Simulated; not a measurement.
BeGa$_{17}$N$_{18}$ (cell charge −1, with a compensating background) (cell with a defect)

```
Be Ga N
1.0
    -4.77422    2.75640   -5.18521
     4.77422    2.75640   -5.18521
     0.00000   -5.51279   -5.18521
Be Ga N
1 17 18
Direct
  0.05416 0.05531 0.38888
  0.38465 0.05603 0.06140
  0.72684 0.38575 0.38949
  0.38462 0.72805 0.38951
  0.05485 0.38577 0.06148
  0.72683 0.05609 0.71919
  0.38821 0.38950 0.72289
  0.72256 0.72387 0.05738
  0.05480 0.72805 0.71930
  0.10852 0.78302 0.11646
  0.44385 0.77932 0.77860
  0.78169 0.10973 0.11644
  0.44394 0.44518 0.11283
  0.10853 0.10981 0.77231
  0.78170 0.78303 0.44321
  0.43764 0.10977 0.44314
  0.77809 0.44519 0.77866
  0.10842 0.43892 0.44325
  0.93677 0.93801 0.27149
  0.26198 0.93153 0.92965
  0.59506 0.26325 0.26496
  0.26199 0.59626 0.26500
  0.93027 0.26321 0.92974
  0.59495 0.93154 0.59675
  0.26349 0.26480 0.59818
  0.59659 0.59789 0.93132
  0.93022 0.59635 0.59673
  0.30195 0.98981 0.32319
  0.65209 0.98743 0.98656
  0.98860 0.30318 0.32324
  0.65203 0.65316 0.32095
  0.31895 0.32013 0.98636
  0.98861 0.98982 0.63657
  0.65167 0.32017 0.65360
  0.98624 0.65324 0.98669
  0.31885 0.65291 0.65356
```

All numbers below come from DFT PBEsol, scalar-relativistic, plane waves, PAW.

**What will maps of the valence pseudo-density and electron localisation function show?**

Be–N (1.83 Å): the density is about 0.69 e/Å³ at the midpoint; the ELF peaks at about 0.90 between the atoms, as expected for a polar covalent bond.
Ga–N (1.94 Å): ρ at the midpoint is about 0.76 e/Å³; the ELF peaks at about 0.85 in the valence shell of N, 0.7 Å from its nucleus, and is about 0.50 at the midpoint.
Ga–N (1.96 Å): ρ is about 0.73 e/Å³ halfway; the ELF peaks at about 0.85 in the valence shell of N, 0.7 Å from its nucleus, and is about 0.45 at the midpoint.

**Metal or insulator at this level of theory?**

It is gapped, with a Kohn–Sham gap of 3.2 eV on the k-point mesh (the band edges may lie off the mesh, which would make the gap smaller).

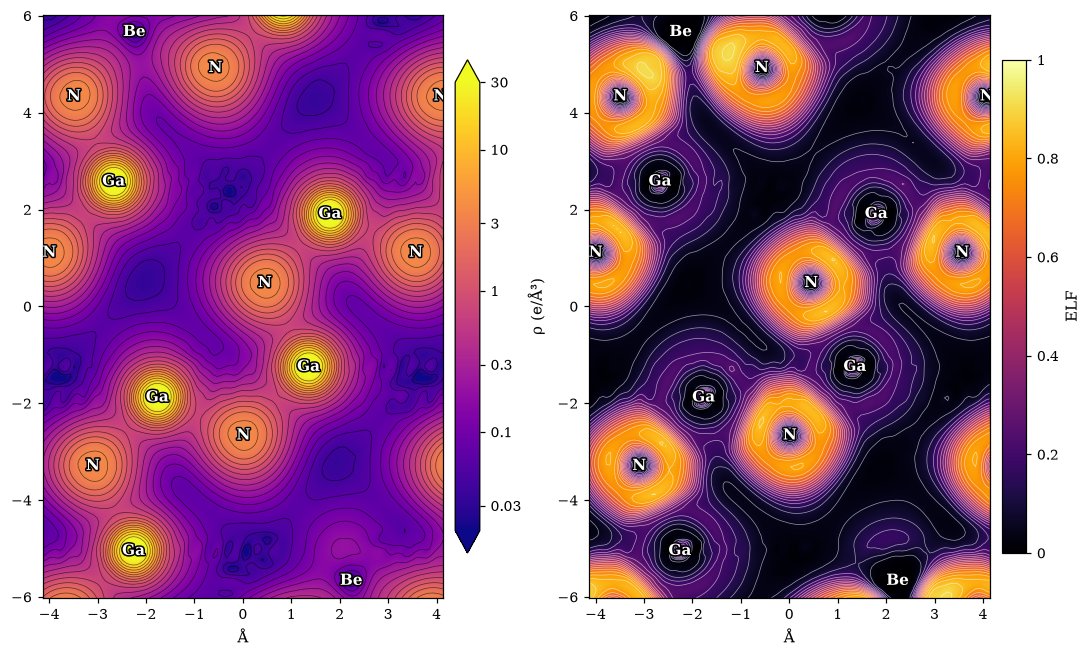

Computed valence pseudo-density and electron localisation function on the (11̄0) plane of the calculation cell, in this order. 

The density is the valence pseudo-density of a PAW calculation; it isn't the true density close to the nuclei.

The PBEsol relaxation behind this (36 atoms in its input) took 67 s on 4 threads of Intel Xeon at 2.7 GHz, with a peak memory of 1.7 GiB. Launch command: `dft run input.yaml --threads 4 --pin off --max-ram 8192MiB --backend cpu --events-out ev --progress --plain --runs-dir out`. The host was shared, so the time is rough. The program was a development build.
